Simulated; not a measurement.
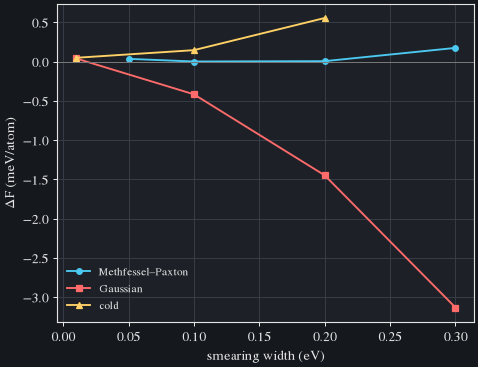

Free energy against smearing width for several smearing schemes.
- system: NbAl3 (I4/mmm, 4 atoms in the cell)
- method: DFT PBE, scalar-relativistic, plane waves, PAW; cutoff 420 eV, 16×16×16 k-mesh
ΔF is counted from the tetrahedron result.

### How far does each scheme shift the free energy at its largest width?

Methfessel–Paxton smearing: within 1 meV/atom of zero at 0.3 eV. Gaussian smearing: −3.1 meV/atom at 0.3 eV. Cold smearing: within 1 meV/atom of zero at 0.2 eV. Plain smearing lowers the free energy by a term of second order in the width; Methfessel–Paxton and cold smearing are built to cancel that term.

Time and hardware: 12 timed runs behind this (PBE single point; inputs of 4 atoms) took 10 to 12 s of wall time each (median 12 s), on 2 threads (processor not recorded). The program was a development build.
